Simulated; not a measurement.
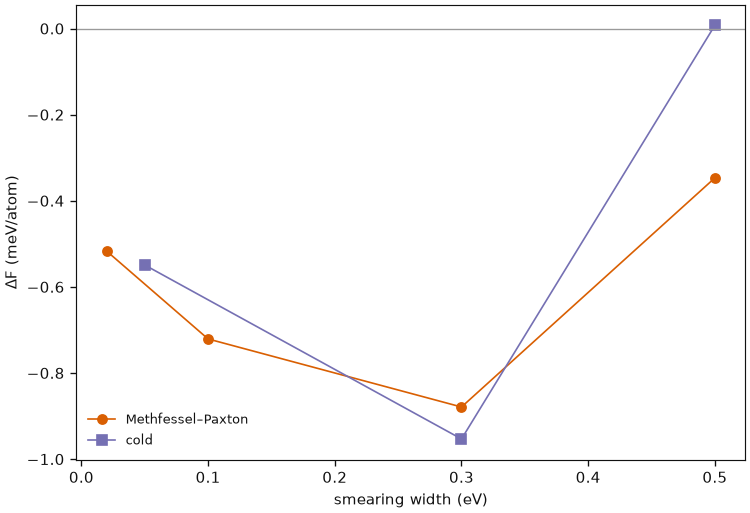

Free energy against smearing width for several smearing schemes.
The run: SnAu (P6_3/mmc, 4 atoms in the cell), by DFT PBE, scalar-relativistic, plane waves, PAW; cutoff 420 eV, 12×12×8 k-mesh.
ΔF is counted from the tetrahedron result.

> Which schemes tolerate a large width?

Methfessel–Paxton smearing: within 1 meV/atom of zero at 0.5 eV. Cold smearing: within 1 meV/atom of zero at 0.5 eV. The width hardly matters here: ΔF stays within 1 meV/atom.

Cost: 8 timed runs behind this (PBE single point) needed 7.4 to 9 s of wall time each (median 7.9 s), on one thread of Intel Xeon 6975P-C (Granite Rapids). Shared hosts; development build.
